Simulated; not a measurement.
# Geometry relaxation of SiS2 (part 2 of 2)

SiS2 (Ibam, 6 atoms in the cell); DFT PBE+D3(BJ), scalar-relativistic, plane waves, PAW, no spin polarisation; cutoff 420 eV, 6×6×6 k-mesh, Gaussian smearing of 0.02 eV. The structure derives from an entry of the Crystallography Open Database.

Geometry of the input (Å; fractional positions):
```
-2.7820  4.7725  2.7760
2.7820  -4.7725  2.7760
2.7820  4.7725  -2.7760
Si 0.7500  0.7500  0.0000
Si 0.2500  0.2500  0.0000
S  0.1182  0.2088  0.3270
S  0.8818  0.7912  0.6730
S  0.6182  0.2912  0.9094
S  0.3818  0.7088  0.0906
```

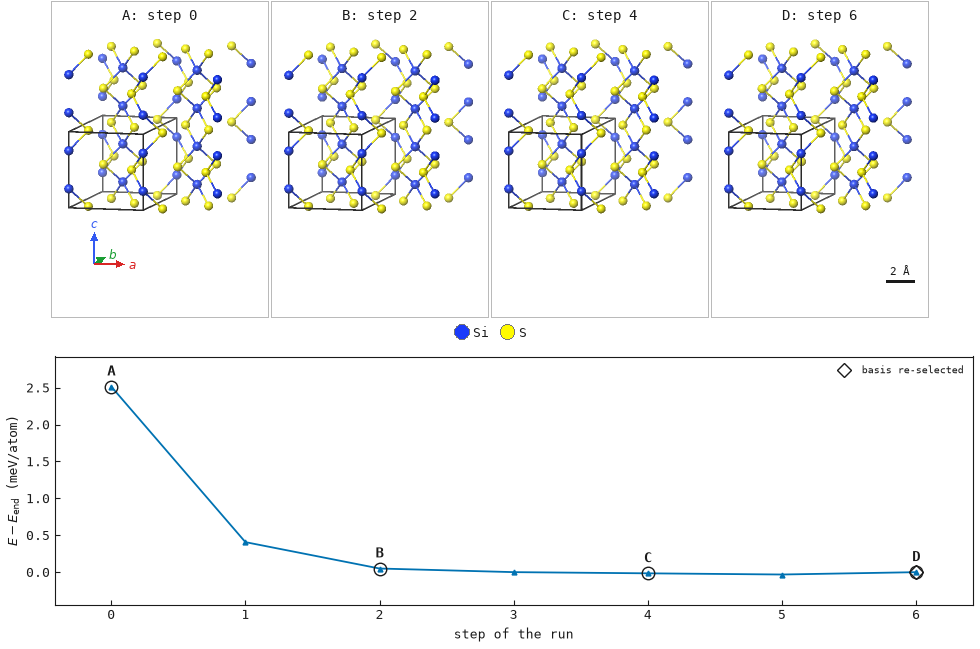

Frames of the relaxation (ball-and-stick view of the cell 2 times as large as that of the calculation, set on its symmetry axes, repeated 2 × 1 × 2, seen slightly off an axis) above the curves, on which the letters mark them (the first geometry is step 0 here and step 1 in the log).

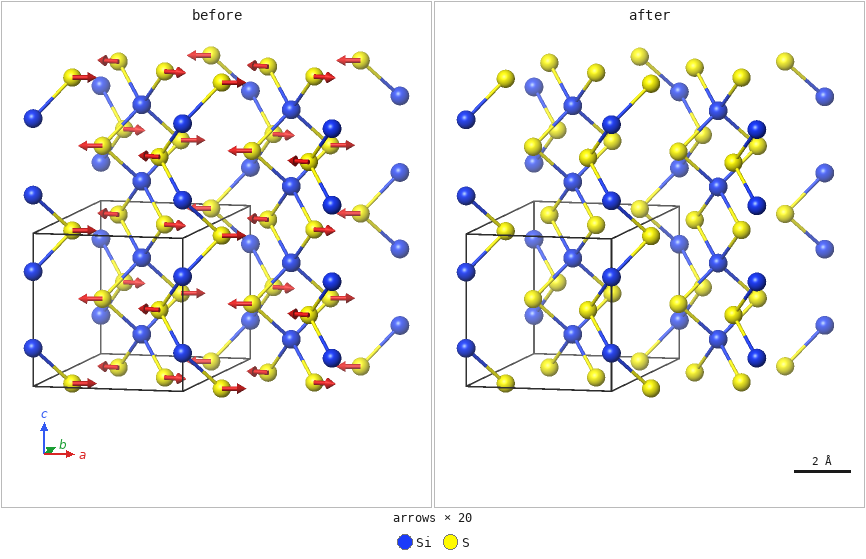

Before (left) and after (right) the relaxation, at one scale (ball-and-stick view of the cell 2 times as large as that of the calculation, set on its symmetry axes, repeated 2 × 1 × 2, seen slightly off an axis). The red arrows give the displacements (without the part carried along by the change of the cell), magnified 20 times. After 5 geometry steps the energy has fallen by 2.5 meV per atom. The largest force component goes from 0.23 to 0.0013 eV/Å. Pressure: 0.63 GPa at the start and −0.01 GPa at the end. The largest moves relative to the cell, 0.045 Å, are those of S3, S4, S5 and S6. Si stays in place. Cell: a 5.564 → 5.412 Å (−2.7 %), b 9.545 → 9.555 Å (+0.1 %), c 5.552 → 5.528 Å (−0.4 %). Volume −3.1 %. Among the contacts that change: Si1–S3 2.133 → 2.142 Å. The space group stays Ibam (No. 72). A last SCF at the same geometry on a re-selected plane-wave basis shifts the energy by +0.0 meV per atom. (Atoms are counted from 1 in the order of the input.)

```
basis re-selected at this cell: Δ(F+E_penalty+E_count) = +1.904e-4 eV, ΔP = -0.002 GPa vs the last step (what re-selecting the basis moved, of the pressure what is left beyond the Pulay correction that the steps carried, after the strain that the cell walked since its last selection, with what the two solves' SCF thresholds leave and, on support functions, any second-order correction that the steps lacked; it is no measure of the basis error at this ecutwfc). This SCF's stress stands 1.82e-2 GPa from its target on what of the cell is left free (relax.cell.stress_tol is 5.00e-2 GPa) and its largest allowed force component is 1.28e-3 eV/Å (relax.f_tol is 5.00e-3 eV/Å): within both
SCF converged after 5 iterations
Free energy (F): -4885.241471 eV
Harris-Foulkes:  -4885.241471 eV  (|F-HF|=6.37e-12)
Internal energy: -4885.241471 eV  (E = F + TS)
E sigma→0 (E₀):  -4885.241471 eV
Fermi energy:    4.605327 eV
--- Per-component energies (eV) ---
  E_band       = -72.165948
  E_kinetic    = 513.885160
  E_local      = -795.161370  (includes V_loc(G=0)·N_el)
  E_nonlocal   = 163.980103
  E_hartree    = 257.485189
  E_xc         = -500.195940
  E_vxc        = -444.885943  (∫ρ·V_xc dr)
  E_paw        = -3426.845860  (= ΣΔE_a)
  E_vpaw       = -24.954277  (= ΣTr[D̂ρ^β])
  E_aug_tail   = 0.000018  (compensation charges beyond the density's cutoff)
  E_ewald      = -1096.911331
  E_disp       = -1.477439  (pairwise vdW)
  E_smearing   = -0.000000  (= −TS)
  E_closure    = -0.000000  (closes the sum)
  Σ components = -4885.241471   (vs F -4885.241471, Δ=0.00e0)
--- Forces (eV/Å), atoms counted from 1 ---
  atom   1  Si     0.00000000    -0.00000000     0.00000000
  atom   2  Si    -0.00000000     0.00000000     0.00000000
  atom   3  S     -0.00023603    -0.00128276     0.00000000
  atom   4  S      0.00023603     0.00128276     0.00000000
  atom   5  S      0.00023603    -0.00128276     0.00000000
  atom   6  S     -0.00023603     0.00128276     0.00000000
  max |Σ_I F_I| component: 6.51e-19 eV/Å
--- Stress (GPa, compression-positive) ---
       -0.005589      -0.000000      -0.000000
       -0.000000      -0.002840       0.000000
       -0.000000       0.000000      -0.018153
  P = ⅓ Tr σ = -0.0089 GPa (-0.089 kbar)
--- Band table (eV; the first three rows and the last of 46) ---
  k-point 0: bands = ["-11.3852", "-9.2436", "-8.7079", "-8.5560", "-4.2678", "-2.7932", "-1.5145", "-0.7421", "-0.4875", "0.3511", "0.3627", "1.1927", "1.6769", "2.5531", "2.6034", "2.6371", "6.6438", "7.0642", "7.2305", "8.7547", "9.2375", "9.4904"]
  k-point 1: bands = ["-11.3458", "-9.2479", "-8.7543", "-8.6002", "-4.2723", "-2.6917", "-1.5513", "-0.6747", "-0.5140", "0.2993", "0.4427", "1.4127", "1.6098", "2.1186", "2.5099", "2.8635", "6.9215", "7.1794", "7.5763", "8.5026", "8.9645", "9.2223"]
  k-point 2: bands = ["-11.2611", "-9.2528", "-8.8764", "-8.6681", "-4.2804", "-2.4754", "-1.5778", "-0.6978", "-0.3794", "0.1832", "0.7461", "1.3136", "1.4471", "1.7928", "2.4133", "3.1470", "7.2549", "7.6508", "8.0558", "8.0790", "8.5533", "9.1831"]
  k-point 45: bands = ["-11.1939", "-9.2966", "-8.9723", "-8.7220", "-4.4364", "-2.2837", "-1.1386", "-0.2631", "-0.1555", "0.8618", "0.9917", "1.1737", "1.1904", "1.3339", "1.8853", "2.9484", "5.9271", "7.0258", "7.3240", "8.1997", "8.4005", "8.9459"]
--- Relaxed structure (6 steps of the walk, 6 accepted, 1 SCFs on fresh bases) ---
  F+E_penalty+E_count = -4885.24147104 eV   max|allowed force component| = 1.283e-3 eV/Å   (the final SCF, on the basis selected at the relaxed cell)
  cell:  # Å, volume = 142.9189 Å³
    - [-2.7058725031600366, 4.777705865643358, 2.763776739128986]
    - [2.7058725031600366, -4.777705865643358, 2.763776739128986]
    - [2.7058725031600366, 4.777705865643358, -2.763776739128986]
  atoms:
    - { symbol: Si, position: [0.7499999999999999, 0.7499999999999999, -5.21717695012731e-19] }
    - { symbol: Si, position: [0.25, 0.25, -5.21717695012731e-19] }
    - { symbol: S, position: [0.1193989850382054, 0.21675315743334872, 0.33615214247155417] }
    - { symbol: S, position: [0.8806010149617947, 0.7832468425666512, 0.6638478575284459] }
    - { symbol: S, position: [0.6193989850382055, 0.2832468425666512, 0.9026458276048567] }
    - { symbol: S, position: [0.3806010149617946, 0.7167531574333488, 0.09735417239514337] }
```

## Trajectory as extended XYZ (Å, eV, eV/Å), 7 frames, from step=1 to step=7
```
6
Lattice="-2.7820 4.7725 2.7760 2.7820 -4.7725 2.7760 2.7820 4.7725 -2.7760" Properties=species:S:1:pos:R:3:forces:R:3 step=1 energy=-4885.22638 pressure_GPa=0.63
Si    0.0000    0.0000    4.1640    0.0000   0.0000   0.0000
Si    0.0000    0.0000    1.3880    0.0000   0.0000   0.0000
S     1.1618    1.1282    0.0000    0.2331   0.2106   0.0000
S     1.6202    3.6443    2.7760   -0.2331  -0.2106   0.0000
S     1.6202    5.9007    0.0000   -0.2331   0.2106   0.0000
S     1.1618   -1.1282    2.7760    0.2331  -0.2106   0.0000
6
Lattice="-2.7467 4.7272 2.7497 2.7467 -4.7272 2.7497 2.7467 4.7272 -2.7497" Properties=species:S:1:pos:R:3:forces:R:3 step=2 energy=-4885.23903 pressure_GPa=0.10
Si    0.0000    0.0000    4.1246    0.0000   0.0000   0.0000
Si    0.0000    0.0000    1.3749    0.0000   0.0000   0.0000
S     1.1797    1.1413    0.0000   -0.0163  -0.0320   0.0000
S     1.5670    3.5859    2.7497    0.0163   0.0320   0.0000
S     1.5670    5.8684    0.0000    0.0163  -0.0320   0.0000
S     1.1797   -1.1413    2.7497   -0.0163   0.0320   0.0000
6
Lattice="-2.7375 4.7299 2.7619 2.7375 -4.7299 2.7619 2.7375 4.7299 -2.7619" Properties=species:S:1:pos:R:3:forces:R:3 step=3 energy=-4885.24117 pressure_GPa=0.05
Si    0.0000    0.0000    4.1428    0.0000   0.0000   0.0000
Si    0.0000    0.0000    1.3809    0.0000   0.0000   0.0000
S     1.1772    1.1368    0.0000    0.0086  -0.0006   0.0000
S     1.5603    3.5932    2.7619   -0.0086   0.0006   0.0000
S     1.5603    5.8667    0.0000   -0.0086  -0.0006   0.0000
S     1.1772   -1.1368    2.7619    0.0086   0.0006   0.0000
6
Lattice="-2.7256 4.7452 2.7645 2.7256 -4.7452 2.7645 2.7256 4.7452 -2.7645" Properties=species:S:1:pos:R:3:forces:R:3 step=4 energy=-4885.24147 pressure_GPa=-0.02
Si    0.0000    0.0000    4.1468    0.0000   0.0000   0.0000
Si    0.0000    0.0000    1.3823    0.0000   0.0000   0.0000
S     1.1787    1.1349    0.0000   -0.0062   0.0017   0.0000
S     1.5469    3.6103    2.7645    0.0062  -0.0017   0.0000
S     1.5469    5.8801    0.0000    0.0062   0.0017   0.0000
S     1.1787   -1.1349    2.7645   -0.0062  -0.0017   0.0000
6
Lattice="-2.7203 4.7538 2.7643 2.7203 -4.7538 2.7643 2.7203 4.7538 -2.7643" Properties=species:S:1:pos:R:3:forces:R:3 step=5 energy=-4885.24157 pressure_GPa=-0.01
Si    0.0000    0.0000    4.1464    0.0000   0.0000   0.0000
Si    0.0000    0.0000    1.3821    0.0000   0.0000   0.0000
S     1.1766    1.1371    0.0000   -0.0026   0.0000   0.0000
S     1.5437    3.6167    2.7643    0.0026   0.0000   0.0000
S     1.5437    5.8909    0.0000    0.0026   0.0000   0.0000
S     1.1766   -1.1371    2.7643   -0.0026   0.0000   0.0000
6
Lattice="-2.7059 4.7777 2.7638 2.7059 -4.7777 2.7638 2.7059 4.7777 -2.7638" Properties=species:S:1:pos:R:3:forces:R:3 step=6 energy=-4885.24166 pressure_GPa=-0.01
Si    0.0000    0.0000    4.1457    0.0000   0.0000   0.0000
Si    0.0000    0.0000    1.3819    0.0000   0.0000   0.0000
S     1.1730    1.1409    0.0000   -0.0003  -0.0013   0.0000
S     1.5329    3.6368    2.7638    0.0003   0.0013   0.0000
S     1.5329    5.9186    0.0000    0.0003  -0.0013   0.0000
S     1.1730   -1.1409    2.7638   -0.0003   0.0013   0.0000
6
Lattice="-2.7059 4.7777 2.7638 2.7059 -4.7777 2.7638 2.7059 4.7777 -2.7638" Properties=species:S:1:pos:R:3:forces:R:3 step=7 energy=-4885.24147 pressure_GPa=-0.01
Si    0.0000    0.0000    4.1457    0.0000   0.0000   0.0000
Si    0.0000    0.0000    1.3819    0.0000   0.0000   0.0000
S     1.1730    1.1409    0.0000   -0.0002  -0.0013   0.0000
S     1.5329    3.6368    2.7638    0.0002   0.0013   0.0000
S     1.5329    5.9186    0.0000    0.0002  -0.0013   0.0000
S     1.1730   -1.1409    2.7638   -0.0002   0.0013   0.0000
```

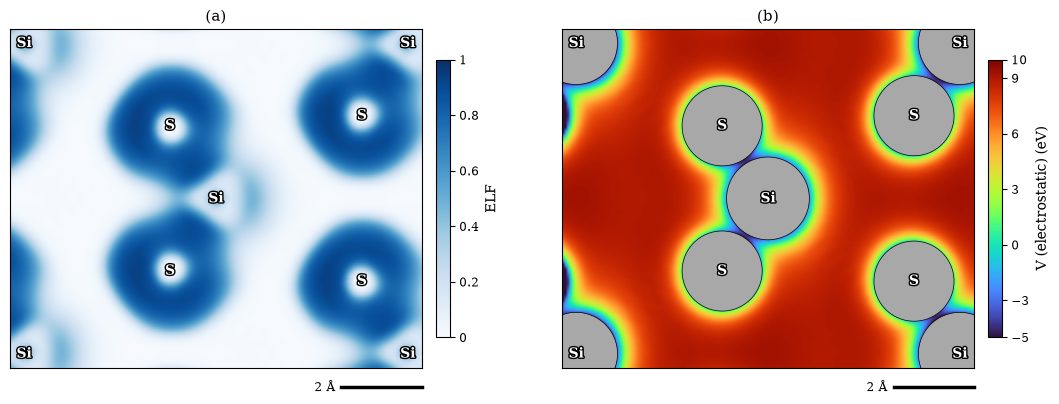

(a) ELF; (b) electrostatic potential energy of an electron on the (101) plane of the conventional cell. Grey discs, where drawn, cover atomic cores. The plane passes through Si and S nuclei. Si–S (2.14 Å): the ELF peaks at about 0.90 between the atoms (localised, shared-pair bonding). Outside the cores the potential energy rises away from the atoms and is highest about 2.3 Å from the nearest atoms; outside the discs it spans about 14 eV, and its zero is arbitrary. The plotted fields are those of the smooth pseudo-waves, so they aren't physical inside the PAW spheres.

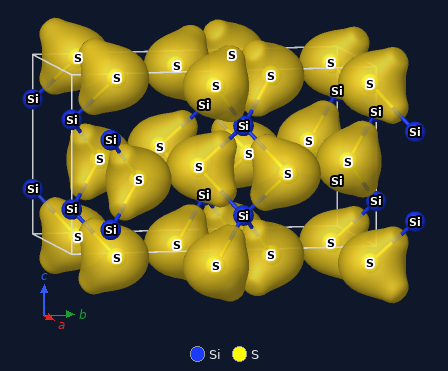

Isosurface of the valence electron density at 0.5 e/Å³ (yellow), seen slightly off an axis. Sticks mark near contacts. The outline is the cell set on symmetry axes. At this value the density breaks into separate islands; it holds about 50 % of the electrons treated as valence. On the grid the lowest density along these lines, outside the cores, is 0.6 e/Å³ (Si–S, 2.14 Å).

## Results in brief

```csv
quantity,value
outcome,converged
space group (tolerance 0.01 Å),Ibam (72)
electrons treated,32
free energy,−4885.2415 eV
Fermi energy,4.605 eV
gap on the k-point mesh,2.64 eV
pressure,−0.01 GPa
final volume,142.92 Å³
largest force (length of the vector) at the end,0.001 eV/Å
final cell,"a = 6.147 Å, b = 6.147 Å, c = 6.147 Å, α = 127.77°, β = 77.98°, γ = 126.56°"
wall time,13 s (CPU time 50 s)
peak memory,0.61 GiB
```
